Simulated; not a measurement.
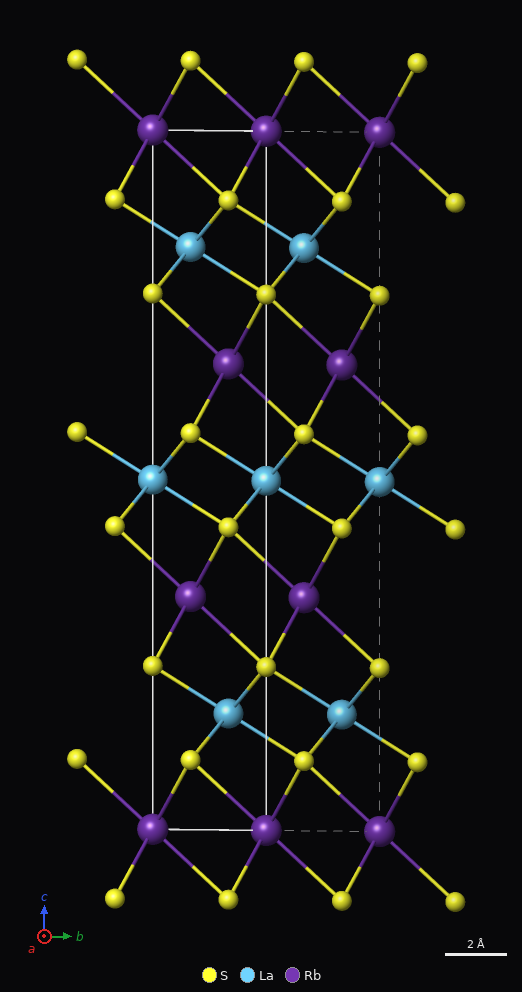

A ball-and-stick rendering, viewed along the a axis. Solid lines give the drawn cell (a repeat of the simulation cell), repeated here 1×2×1 times. A few atoms beyond the faces are included.

The box has a = 4.30 Å, b = 4.31 Å, c = 22.93 Å, α = 90.21°, β = 90.57°, γ = 120.43°.

Bonds shown: La–S up to 3.64 Å, Rb–S up to 4.21 Å (cut-off distances).

The composition is RbLaS₂.

What is the coordination of Rb?

Answer. Each Rb has six S in a distorted octahedral arrangement at about 3.3 Å.

Is the bonded network molecular, chain-like, layered or three-dimensional?

Answer. With all bonds counted the structure is a three-dimensional framework. Leaving out the bonds to Rb, what remains is LaS2 layers parallel to (001).

Which higher symmetry does the arrangement come close to?

Answer. Strictly the space group is P-1 (No. 2, within 0.01 Å). It is a distorted form of a rhombohedral (trigonal R) structure, space group R-3m (No. 166) within 0.25 Å: α-NaFeO₂ type.

Provenance: a measured structure from the Crystallography Open Database. The cell was then strained or its atoms displaced on purpose. It was run through an electronic-structure code as a DFT input.

Cost: the run behind this (4 atoms in its input) took 3 min (wall time) on one thread of Arm Neoverse V2, with a peak memory of 1.3 GiB. Command: `dft run input.yaml --threads 1 --pin off --max-ram 4096MiB --backend cpu --events-out ev --progress --plain --runs-dir out`. The host was shared, and the program was a development build.
